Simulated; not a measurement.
Single-point calculation of ZrO$_{2}$ (part 2 of 3)

Continued. System: ZrO$_{2}$ (slab, 12 atoms in the cell). Method: DFT PBE, scalar-relativistic, plane waves, PAW, no spin polarisation; cutoff 420 eV, 9×9×1 k-mesh, Gaussian smearing of 0.05 eV. The structure derives from an entry of the Crystallography Open Database. It belongs to a series of runs on one base structure; here: vacuum: 5.

Geometry of the input (Å; fractional positions):
```
3.6174  0.0000  0.0000
-1.8087  3.1328  0.0000
0.0000  0.0000  16.0760
O  0.6667  0.3333  0.1555
O  0.0000  0.0000  0.2474
Zr 0.6667  0.3333  0.2933
O  0.3333  0.6667  0.3392
O  0.6667  0.3333  0.4311
Zr 0.3333  0.6667  0.4770
O  0.0000  0.0000  0.5230
O  0.3333  0.6667  0.6148
Zr 0.0000  0.0000  0.6608
O  0.6667  0.3333  0.7067
O  0.0000  0.0000  0.7986
Zr 0.6667  0.3333  0.8445
```

## Log, continued
```
SCF iter   1: F=—  HF=-21322.264381 eV  |F-HF|=—  |Δ(HF+E_count)|=         —  Δρ=3.10e-1  dr2=2.17e3  ethr=1.77e-3  p=1.010 e·Å  D=1.00e0 V/Å  ΔV_dip=-16.13 eV  dr2_dipole=4.81e3  V_vac-E_F(+/−)=-3.29/14.28 eV  ⟨swp⟩=8.7  Hψ=3476  notcnv=0  defer=6
efield: sawtooth ramp at fractional position 0.9800 (placed from the atoms, in the widest stretch of the axis that holds none; the zero of the levels goes with the place), width 0.0400; the density the first Hamiltonian is built on has a dipole p = 1.010 e·Å; the dipole correction subtracts the counter field D = 1.00e0 V/Å, which shifts the + side's vacuum level by -16.13 eV against the − side's; the planar-averaged density in the ramp window peaks in size at 5.7e-2 e/Å³
preconditioner: auto → LDOS  [metal: Δε(μ)=0.009 eV  Ē_g=11.279 eV  σ=0.050 eV  W_gap=0.10  n_scr=54 (ndim 8)  ℏωp=23.0 eV  f_vac=0.176  D(μ)=12.01/eV (n_scr^D=106)  β→1.0]
SCF iter   2: F=—  HF=-21326.322886 eV  |F-HF|=—  |Δ(HF+E_count)|=    4.06e0  Δρ=2.47e-1  dr2=1.53e2  ethr=1.77e-3  p=-0.491 e·Å  D=-4.88e-1 V/Å  ΔV_dip=7.85 eV  dr2_dipole=2.71e2  V_vac-E_F(+/−)=6.14/-0.56 eV  ⟨swp⟩=9.9  Hψ=3488  notcnv=0  defer=58
SCF iter   3: F=—  HF=-21380.019772 eV  |F-HF|=—  |Δ(HF+E_count)|=    5.37e1  Δρ=3.91e-1  dr2=3.92e3  ethr=1.77e-3  p=-0.767 e·Å  D=-7.61e-1 V/Å  ΔV_dip=12.24 eV  dr2_dipole=6.42e3  V_vac-E_F(+/−)=5.84/-6.35 eV  ⟨swp⟩=18.7  Hψ=6468  notcnv=0  defer=55  recentre
SCF iter   4: F=—  HF=-21318.799284 eV  |F-HF|=—  |Δ(HF+E_count)|=    6.12e1  Δρ=2.00e-1  dr2=1.39e2  ethr=1.77e-3  p=-0.337 e·Å  D=-3.35e-1 V/Å  ΔV_dip=5.38 eV  dr2_dipole=2.69e2  V_vac-E_F(+/−)=7.54/2.94 eV  ⟨swp⟩=8.6  Hψ=3634  notcnv=0  defer=68
SCF iter   5: F=—  HF=-21301.471899 eV  |F-HF|=—  |Δ(HF+E_count)|=    1.73e1  Δρ=1.29e-1  dr2=1.12e2  ethr=1.77e-3  p=0.074 e·Å  D=7.31e-2 V/Å  ΔV_dip=-1.18 eV  dr2_dipole=2.55e2  V_vac-E_F(+/−)=5.33/7.26 eV  ⟨swp⟩=7.8  Hψ=2279  notcnv=0  defer=53
SCF iter   6: F=—  HF=-21288.012699 eV  |F-HF|=—  |Δ(HF+E_count)|=    1.35e1  Δρ=7.05e-2  dr2=7.88e1  ethr=1.77e-3  p=0.528 e·Å  D=5.24e-1 V/Å  ΔV_dip=-8.43 eV  dr2_dipole=1.76e2  V_vac-E_F(+/−)=1.21/10.52 eV  ⟨swp⟩=6.1  Hψ=1941  notcnv=0  defer=73
SCF iter   7: F=—  HF=-21285.672405 eV  |F-HF|=—  |Δ(HF+E_count)|=    2.34e0  Δρ=4.47e-2  dr2=4.84e0  ethr=1.77e-3  p=0.591 e·Å  D=5.87e-1 V/Å  ΔV_dip=-9.44 eV  dr2_dipole=1.94e0  V_vac-E_F(+/−)=-0.09/10.44 eV  ⟨swp⟩=6.7  Hψ=1956  notcnv=0  defer=67
SCF iter   8: F=—  HF=-21285.933208 eV  |F-HF|=—  |Δ(HF+E_count)|=   2.61e-1  Δρ=7.15e-2  dr2=6.85e1  ethr=1.77e-3  p=0.488 e·Å  D=4.85e-1 V/Å  ΔV_dip=-7.80 eV  dr2_dipole=1.67e2  V_vac-E_F(+/−)=1.38/10.31 eV  ⟨swp⟩=5.8  Hψ=1258  notcnv=0  defer=50  recentre
SCF iter   9: F=—  HF=-21286.490218 eV  |F-HF|=—  |Δ(HF+E_count)|=   5.57e-1  Δρ=1.14e-1  dr2=9.57e1  ethr=1.77e-3  p=0.611 e·Å  D=6.07e-1 V/Å  ΔV_dip=-9.76 eV  dr2_dipole=2.41e2  V_vac-E_F(+/−)=-0.51/10.46 eV  ⟨swp⟩=4.2  Hψ=1030  notcnv=0  defer=47
SCF iter  10: F=—  HF=-21285.695452 eV  |F-HF|=—  |Δ(HF+E_count)|=   7.95e-1  Δρ=6.97e-2  dr2=4.89e1  ethr=1.77e-3  p=0.471 e·Å  D=4.68e-1 V/Å  ΔV_dip=-7.52 eV  dr2_dipole=1.15e2  V_vac-E_F(+/−)=0.95/9.63 eV  ⟨swp⟩=3.3  Hψ=1241  notcnv=0  defer=65
SCF iter  11: F=—  HF=-21285.138497 eV  |F-HF|=—  |Δ(HF+E_count)|=   5.57e-1  Δρ=2.87e-2  dr2=3.46e0  ethr=1.77e-3  p=0.519 e·Å  D=5.16e-1 V/Å  ΔV_dip=-8.29 eV  dr2_dipole=6.04e-1  V_vac-E_F(+/−)=0.18/9.78 eV  ⟨swp⟩=2.9  Hψ=988  notcnv=0  defer=63
SCF iter  12: F=—  HF=-21285.069392 eV  |F-HF|=—  |Δ(HF+E_count)|=   6.91e-2  Δρ=3.39e-2  dr2=1.38e1  ethr=1.77e-3  p=0.524 e·Å  D=5.20e-1 V/Å  ΔV_dip=-8.36 eV  dr2_dipole=3.99e1  V_vac-E_F(+/−)=0.12/9.86 eV  ⟨swp⟩=2.3  Hψ=788  notcnv=0  defer=63  recentre
SCF iter  13: F=—  HF=-21284.935724 eV  |F-HF|=—  |Δ(HF+E_count)|=   1.34e-1  Δρ=1.63e-2  dr2=1.87e0  ethr=1.77e-3  p=0.500 e·Å  D=4.97e-1 V/Å  ΔV_dip=-7.99 eV  dr2_dipole=5.53e0  V_vac-E_F(+/−)=0.45/9.84 eV  ⟨swp⟩=2.5  Hψ=849  notcnv=0  defer=48
SCF iter  14: F=—  HF=-21284.848935 eV  |F-HF|=—  |Δ(HF+E_count)|=   8.68e-2  Δρ=1.04e-2  dr2=4.93e-1  ethr=1.77e-3  p=0.468 e·Å  D=4.65e-1 V/Å  ΔV_dip=-7.47 eV  dr2_dipole=1.09e0  V_vac-E_F(+/−)=0.86/9.77 eV  ⟨swp⟩=2.2  Hψ=786  notcnv=0  defer=43
SCF iter  15: F=—  HF=-21284.784135 eV  |F-HF|=—  |Δ(HF+E_count)|=   6.48e-2  Δρ=8.21e-3  dr2=2.66e-1  ethr=5.14e-4  p=0.435 e·Å  D=4.32e-1 V/Å  ΔV_dip=-6.95 eV  dr2_dipole=6.54e-1  V_vac-E_F(+/−)=1.38/9.79 eV  ⟨swp⟩=3.8  Hψ=982  notcnv=0  defer=44
SCF iter  16: F=—  HF=-21284.788466 eV  |F-HF|=—  |Δ(HF+E_count)|=   4.33e-3  Δρ=1.29e-2  dr2=2.22e0  ethr=2.77e-4  p=0.404 e·Å  D=4.01e-1 V/Å  ΔV_dip=-6.44 eV  dr2_dipole=6.41e0  V_vac-E_F(+/−)=1.76/9.70 eV  ⟨swp⟩=3.7  Hψ=980  notcnv=0  defer=41  recentre
SCF iter  17: F=—  HF=-21284.783091 eV  |F-HF|=—  |Δ(HF+E_count)|=   5.38e-3  Δρ=5.61e-3  dr2=2.28e-1  ethr=2.77e-4  p=0.436 e·Å  D=4.34e-1 V/Å  ΔV_dip=-6.97 eV  dr2_dipole=6.77e-1  V_vac-E_F(+/−)=1.33/9.76 eV  ⟨swp⟩=3.5  Hψ=872  notcnv=0  defer=41
SCF iter  18: F=—  HF=-21284.777247 eV  |F-HF|=—  |Δ(HF+E_count)|=   5.84e-3  Δρ=6.02e-3  dr2=3.50e-1  ethr=2.37e-4  p=0.405 e·Å  D=4.02e-1 V/Å  ΔV_dip=-6.47 eV  dr2_dipole=1.09e0  V_vac-E_F(+/−)=1.74/9.71 eV  ⟨swp⟩=3.7  Hψ=1002  notcnv=0  defer=40
SCF iter  19: F=—  HF=-21284.769307 eV  |F-HF|=—  |Δ(HF+E_count)|=   7.94e-3  Δρ=3.53e-3  dr2=1.42e-1  ethr=2.37e-4  p=0.419 e·Å  D=4.16e-1 V/Å  ΔV_dip=-6.68 eV  dr2_dipole=3.24e-1  V_vac-E_F(+/−)=1.58/9.74 eV  ⟨swp⟩=2.2  Hψ=823  notcnv=0  defer=40
SCF iter  20: F=—  HF=-21284.770763 eV  |F-HF|=—  |Δ(HF+E_count)|=   1.46e-3  Δρ=4.09e-3  dr2=1.93e-1  ethr=1.47e-4  p=0.423 e·Å  D=4.20e-1 V/Å  ΔV_dip=-6.75 eV  dr2_dipole=5.01e-1  V_vac-E_F(+/−)=1.52/9.75 eV  ⟨swp⟩=1.2  Hψ=682  notcnv=0  defer=40
SCF iter  21: F=—  HF=-21284.774659 eV  |F-HF|=—  |Δ(HF+E_count)|=   3.90e-3  Δρ=4.35e-3  dr2=2.14e-1  ethr=1.47e-4  p=0.428 e·Å  D=4.26e-1 V/Å  ΔV_dip=-6.84 eV  dr2_dipole=6.01e-1  V_vac-E_F(+/−)=1.44/9.75 eV  ⟨swp⟩=1.1  Hψ=681  notcnv=0  defer=40
SCF iter  22: F=—  HF=-21284.773886 eV  |F-HF|=—  |Δ(HF+E_count)|=   7.72e-4  Δρ=4.31e-3  dr2=2.11e-1  ethr=1.47e-4  p=0.428 e·Å  D=4.25e-1 V/Å  ΔV_dip=-6.83 eV  dr2_dipole=5.94e-1  V_vac-E_F(+/−)=1.46/9.75 eV  ⟨swp⟩=1.0  Hψ=680  notcnv=0  defer=40
SCF iter  23: F=—  HF=-21284.772927 eV  |F-HF|=—  |Δ(HF+E_count)|=   9.59e-4  Δρ=4.30e-3  dr2=2.10e-1  ethr=1.47e-4  p=0.426 e·Å  D=4.23e-1 V/Å  ΔV_dip=-6.81 eV  dr2_dipole=5.82e-1  V_vac-E_F(+/−)=1.48/9.75 eV  ⟨swp⟩=1.2  Hψ=683  notcnv=0  defer=40
SCF iter  24: F=—  HF=-21284.773660 eV  |F-HF|=—  |Δ(HF+E_count)|=   7.33e-4  Δρ=4.30e-3  dr2=2.13e-1  ethr=1.47e-4  p=0.427 e·Å  D=4.24e-1 V/Å  ΔV_dip=-6.81 eV  dr2_dipole=5.90e-1  V_vac-E_F(+/−)=1.47/9.75 eV  ⟨swp⟩=1.0  Hψ=693  notcnv=0  defer=40
SCF iter  25: F=—  HF=-21284.772718 eV  |F-HF|=—  |Δ(HF+E_count)|=   9.42e-4  Δρ=4.29e-3  dr2=2.08e-1  ethr=1.47e-4  p=0.426 e·Å  D=4.24e-1 V/Å  ΔV_dip=-6.81 eV  dr2_dipole=5.79e-1  V_vac-E_F(+/−)=1.48/9.75 eV  ⟨swp⟩=1.3  Hψ=684  notcnv=0  defer=40
SCF iter  26: F=—  HF=-21284.773480 eV  |F-HF|=—  |Δ(HF+E_count)|=   7.62e-4  Δρ=4.35e-3  dr2=2.13e-1  ethr=1.47e-4  p=0.427 e·Å  D=4.24e-1 V/Å  ΔV_dip=-6.81 eV  dr2_dipole=5.90e-1  V_vac-E_F(+/−)=1.47/9.75 eV  ⟨swp⟩=1.2  Hψ=697  notcnv=0  defer=40
SCF iter  27: F=—  HF=-21284.772656 eV  |F-HF|=—  |Δ(HF+E_count)|=   8.24e-4  Δρ=4.35e-3  dr2=2.10e-1  ethr=1.47e-4  p=0.426 e·Å  D=4.23e-1 V/Å  ΔV_dip=-6.80 eV  dr2_dipole=5.78e-1  V_vac-E_F(+/−)=1.48/9.75 eV  ⟨swp⟩=1.0  Hψ=705  notcnv=0  defer=40
SCF iter  28: F=—  HF=-21284.770343 eV  |F-HF|=—  |Δ(HF+E_count)|=   2.31e-3  Δρ=4.17e-3  dr2=1.86e-1  ethr=1.47e-4  p=0.424 e·Å  D=4.21e-1 V/Å  ΔV_dip=-6.77 eV  dr2_dipole=5.00e-1  V_vac-E_F(+/−)=1.51/9.75 eV  ⟨swp⟩=1.2  Hψ=706  notcnv=0  defer=40
SCF iter  29: F=—  HF=-21284.783014 eV  |F-HF|=—  |Δ(HF+E_count)|=   1.27e-2  Δρ=1.17e-2  dr2=1.82e0  ethr=1.47e-4  p=0.412 e·Å  D=4.09e-1 V/Å  ΔV_dip=-6.58 eV  dr2_dipole=5.08e0  V_vac-E_F(+/−)=1.67/9.72 eV  ⟨swp⟩=2.1  Hψ=758  notcnv=0  defer=40  recentre
SCF iter  30: F=—  HF=-21284.771490 eV  |F-HF|=—  |Δ(HF+E_count)|=   1.15e-2  Δρ=4.21e-3  dr2=2.00e-1  ethr=1.47e-4  p=0.426 e·Å  D=4.23e-1 V/Å  ΔV_dip=-6.80 eV  dr2_dipole=5.54e-1  V_vac-E_F(+/−)=1.49/9.75 eV  ⟨swp⟩=1.9  Hψ=827  notcnv=0  defer=41
SCF iter  31: F=—  HF=-21284.774714 eV  |F-HF|=—  |Δ(HF+E_count)|=   3.22e-3  Δρ=4.42e-3  dr2=2.21e-1  ethr=1.47e-4  p=0.427 e·Å  D=4.24e-1 V/Å  ΔV_dip=-6.82 eV  dr2_dipole=6.00e-1  V_vac-E_F(+/−)=1.46/9.75 eV  ⟨swp⟩=1.0  Hψ=705  notcnv=0  defer=40
SCF iter  32: F=—  HF=-21284.778550 eV  |F-HF|=—  |Δ(HF+E_count)|=   3.84e-3  Δρ=4.42e-3  dr2=2.30e-1  ethr=1.47e-4  p=0.430 e·Å  D=4.27e-1 V/Å  ΔV_dip=-6.87 eV  dr2_dipole=6.31e-1  V_vac-E_F(+/−)=1.42/9.75 eV  ⟨swp⟩=1.1  Hψ=679  notcnv=0  defer=40
SCF iter  33: F=—  HF=-21284.778217 eV  |F-HF|=—  |Δ(HF+E_count)|=   3.33e-4  Δρ=4.40e-3  dr2=2.28e-1  ethr=1.47e-4  p=0.430 e·Å  D=4.27e-1 V/Å  ΔV_dip=-6.87 eV  dr2_dipole=6.29e-1  V_vac-E_F(+/−)=1.42/9.75 eV  ⟨swp⟩=1.2  Hψ=680  notcnv=0  defer=40
SCF iter  34: F=—  HF=-21284.777772 eV  |F-HF|=—  |Δ(HF+E_count)|=   4.45e-4  Δρ=4.39e-3  dr2=2.27e-1  ethr=1.47e-4  p=0.430 e·Å  D=4.27e-1 V/Å  ΔV_dip=-6.86 eV  dr2_dipole=6.27e-1  V_vac-E_F(+/−)=1.42/9.75 eV  ⟨swp⟩=1.1  Hψ=679  notcnv=0  defer=40
SCF iter  35: F=—  HF=-21284.778026 eV  |F-HF|=—  |Δ(HF+E_count)|=   2.54e-4  Δρ=4.39e-3  dr2=2.28e-1  ethr=1.47e-4  p=0.430 e·Å  D=4.27e-1 V/Å  ΔV_dip=-6.86 eV  dr2_dipole=6.28e-1  V_vac-E_F(+/−)=1.42/9.75 eV  ⟨swp⟩=1.0  Hψ=678  notcnv=0  defer=40
SCF iter  36: F=—  HF=-21284.777092 eV  |F-HF|=—  |Δ(HF+E_count)|=   9.35e-4  Δρ=4.35e-3  dr2=2.25e-1  ethr=1.04e-6  p=0.429 e·Å  D=4.26e-1 V/Å  ΔV_dip=-6.86 eV  dr2_dipole=6.23e-1  V_vac-E_F(+/−)=1.43/9.75 eV  ⟨swp⟩=15.8  Hψ=4653  notcnv=0
Mixer restart at iter 36: flushing history
iteration 36: the SCF's residuals had fallen too slowly under its mixing. It goes on by minimising its free energy, and can end on another state than longer mixing would; under `scf.algorithm: density_mixing` no SCF does so, but by `scf.convergence.dm_fallback`
SCF iter  37: F=—  HF=-21284.777401 eV  |F-HF|=—  |Δ(HF+E_count)|=   3.10e-4  Δρ=7.53e-3  dr2=9.09e-1  ethr=1.04e-6  p=0.417 e·Å  D=4.14e-1 V/Å  ΔV_dip=-6.66 eV  dr2_dipole=2.27e0  V_vac-E_F(+/−)=1.61/9.73 eV  ⟨swp⟩=12.2  Hψ=5785  notcnv=0
SCF iter  38: F=—  HF=-21284.766407 eV  |F-HF|=—  |Δ(HF+E_count)|=   1.10e-2  Δρ=4.96e-4  dr2=3.07e-3  ethr=1.04e-6  p=0.421 e·Å  D=4.18e-1 V/Å  ΔV_dip=-6.72 eV  dr2_dipole=7.18e-3  V_vac-E_F(+/−)=1.56/9.74 eV  ⟨swp⟩=7.2  Hψ=3709  notcnv=0
SCF iter  39: F=—  HF=-21284.766343 eV  |F-HF|=—  |Δ(HF+E_count)|=   6.38e-5  Δρ=7.38e-5  dr2=3.04e-5  ethr=1.04e-6  p=0.421 e·Å  D=4.18e-1 V/Å  ΔV_dip=-6.72 eV  dr2_dipole=1.82e-5  V_vac-E_F(+/−)=1.56/9.75 eV  ⟨swp⟩=3.6  Hψ=2011  notcnv=0
SCF iter  40: F=—  HF=-21284.766342 eV  |F-HF|=—  |Δ(HF+E_count)|=   1.30e-6  Δρ=2.31e-5  dr2=1.93e-6  ethr=3.16e-8  p=0.421 e·Å  D=4.18e-1 V/Å  ΔV_dip=-6.72 eV  dr2_dipole=1.43e-6  V_vac-E_F(+/−)=1.56/9.75 eV  ⟨swp⟩=2.0  Hψ=1668  notcnv=0
SCF iter  41: F=—  HF=-21284.766342 eV  |F-HF|=—  |Δ(HF+E_count)|=   2.26e-7  Δρ=7.66e-6  dr2=5.82e-7  ethr=2.01e-9  p=0.421 e·Å  D=4.18e-1 V/Å  ΔV_dip=-6.72 eV  dr2_dipole=1.68e-6  V_vac-E_F(+/−)=1.56/9.75 eV  ⟨swp⟩=1.4  Hψ=1557  notcnv=0
SCF iter  42: F=-21284.766342 eV  HF=-21284.766342 eV  |F-HF|=5.17e-8  |Δ(HF+E_count)|=   1.23e-8  Δρ=1.27e-6  dr2=1.87e-8  ethr=1.04e-10  p=0.421 e·Å  D=4.18e-1 V/Å  ΔV_dip=-6.72 eV  dr2_dipole=3.36e-8  V_vac-E_F(+/−)=1.56/9.75 eV  ⟨swp⟩=3.2  Hψ=2333  notcnv=0
SCF iter  43: F=-21284.766342 eV  HF=-21284.766342 eV  |F-HF|=5.19e-8  |Δ(HF+E_count)|=    0.00e0  Δρ=1.27e-6  dr2=1.87e-8  ethr=1.94e-11  p=0.421 e·Å  D=4.18e-1 V/Å  ΔV_dip=-6.72 eV  dr2_dipole=3.36e-8  V_vac-E_F(+/−)=1.56/9.75 eV  ⟨swp⟩=3.0  Hψ=2537  notcnv=0
WARN: efield: at this solve's end the planar-averaged density reaches 6.14e-2 e/Å³ inside the ramp window [0.9178, 0.0822] (bound 1e-5 e/Å³); the window's nearer edge stands 1.18 Å from this solve's nearest atom along the axis. Its work functions, free energy, forces, stress, dipole, levels and responses can be off, and this figure does not tell by how much. The cell may have no vacuum along `efield.axis`. A short vacuum, a low `basis.ecutwfc` or `basis.ecutrho_ratio` and negative occupations (`scf.occupations.method`) can put density there. See the manual's quickstart, § The vacuum guard
SCF 1 converged in 43 iterations: F = -21284.766342 eV  dr2 = 1.87e-8
  greatest PAW one-centre occupation: 0.995 electrons in one spin orbital (limit 2), on the Zr atom at site 11 (counted from 0), in its partial waves of l = 0
```

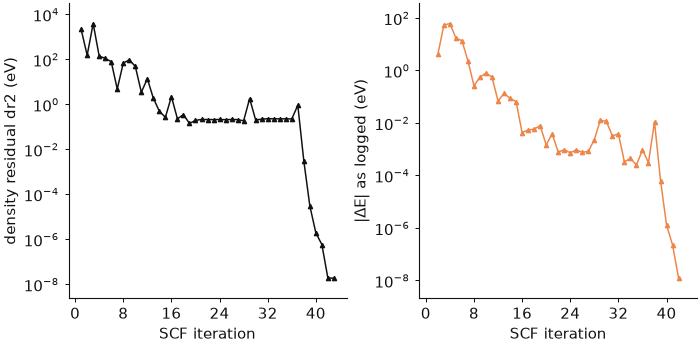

Figure 1. Convergence of the self-consistent field: density residual dr2 and size of the energy change against the SCF iteration. The residual lingers near 0.2 from about step 17 to 28 before it falls again.

Run time: the PBE single point behind this (12 atoms in its input) needed 2.3 min on one thread of Intel Xeon at 2.7 GHz, with a peak memory of 0.61 GiB. The command was `dft run input.yaml --threads 1 --pin off --max-ram 2560MiB --backend cpu --events-out ev --progress --plain --runs-dir out`. The host was shared with other jobs. The program was a development build.
